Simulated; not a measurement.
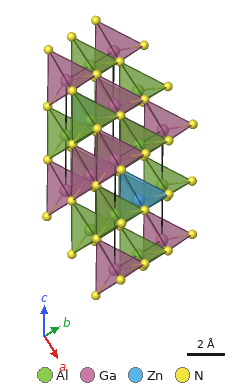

Starting structure of a crystal of Al$_{4}$ZnGa$_{3}$N$_{8}$ (set up in I-4m2). The picture is a polyhedral view of the cell of the calculation, seen slightly off an axis.

Case: 1 of 4 Ga sites taken by Zn, cell and atoms relaxed.

The calculation used DFT LDA, scalar-relativistic, plane waves, PAW.

Input
```yaml
crystal:
  lattice:
    - [-3.0984249851, -3.0984249851, -4.4445820965]
    - [3.0984249851, -3.0984249851, 4.4445820965]
    - [-3.0984249851, 3.0984249851, 4.4445820965]
  atoms:
    - { symbol: Al, position: [0.0, 0.0, 0.5] }
    - { symbol: Al, position: [0.0, 0.5, 0.0] }
    - { symbol: Al, position: [0.5, 0.0, 0.0] }
    - { symbol: Al, position: [0.5, 0.5, 0.5] }
    - { symbol: Ga, position: [0.5, 0.0, 0.5] }
    - { symbol: Ga, position: [0.5, 0.5, 1.0] }
    - { symbol: Ga, position: [1.0, 0.0, 1.0] }
    - { symbol: Zn, position: [1.0, 0.5, 0.5] }
    - { symbol: "N", position: [0.25, 0.3689838795, 0.6189838795] }
    - { symbol: "N", position: [0.25, 0.8689838795, 0.1189838795] }
    - { symbol: "N", position: [0.75, 0.3689838795, 0.1189838795] }
    - { symbol: "N", position: [0.75, 0.8689838795, 0.6189838795] }
    - { symbol: "N", position: [0.75, 0.8810161205, 0.1310161205] }
    - { symbol: "N", position: [0.75, 0.3810161205, 0.6310161205] }
    - { symbol: "N", position: [0.25, 0.8810161205, 0.6310161205] }
    - { symbol: "N", position: [0.25, 0.3810161205, 0.1310161205] }
basis:
  ecutwfc: 420
kpoints:
  mp_grid: { grid: [8, 8, 8] }
hamiltonian:
  xc: lda
scf:
  occupations: { method: gaussian, width: 0.1 }
output:
  forces: true
  stress: true
  eigenvalues: true
relax:
  adjacent_minimum: "off"
  f_tol: 0.015
  max_steps: 60
  cell: { stress_tol: 0.15 }
```

Launched with:
```bash
dft run input.yaml --threads 2 --pin off --max-ram 5120MiB --backend cpu --events-out ev --progress --plain --runs-dir out
```

Question: Predict the outcome.

Answer: The largest moves relative to the cell, 0.032 Å, are those of N9, N11, N14 and N15. N9 goes along [2 −1 1]. Largest moves by element: N 0.032 Å, Al 0.006 Å, Ga 0.004 Å. Zn stays in place. The volume changes by +0.1 %, with a = b = c 6.241 → 6.233 Å (−0.1 %), α 89.2° → 89.8°, β 120.5° → 120.1°, γ 120.5° → 120.1°. Some distances before and after: Zn8–N11 1.938 → 1.970 Å, Ga5–N14 1.938 → 1.924 Å, Ga5–N10 1.938 → 1.930 Å, Al1–N12 1.876 → 1.882 Å. Bond angles that change, for instance: N9–Al1–N15 108.5° → 106.1°. The space group stays I-4m2 (No. 119). After 3 accepted moves (4 points after the start) the energy has fallen by 3.4 meV per atom. The largest force component goes from 0.6 to 0.0051 eV/Å. Pressure: 0.11 GPa at the start and 0.00 GPa at the end. The SCF was repeated once at an unchanged geometry on a basis and grid sized afresh for the cell, which shifted the energy by 0.1 meV per atom at most.

History of the run:

| step | E − E(0), meV/atom | largest force component, eV/Å | pressure, GPa | volume, Å³/atom | note |
| --- | --- | --- | --- | --- | --- |
| 0 | 0.00 | 0.6005 | 0.11 | 10.667 |  |
| 1 | -2.50 | 0.3025 | 0.08 | 10.671 |  |
| 2 | -3.29 | 0.0195 | -0.01 | 10.680 |  |
| 3 | -3.30 | 0.0050 | -0.01 | 10.680 |  |
| 4 | -3.37 | 0.0051 | 0.00 | 10.680 | same geometry, new basis |

The LDA cell relaxation behind this (16 atoms in its input) needed 1.8 min on 2 threads of virtual AMD Turin (Zen 5), with a peak memory of 0.87 GiB. The host was shared, so the time is rough. The program was a development build.
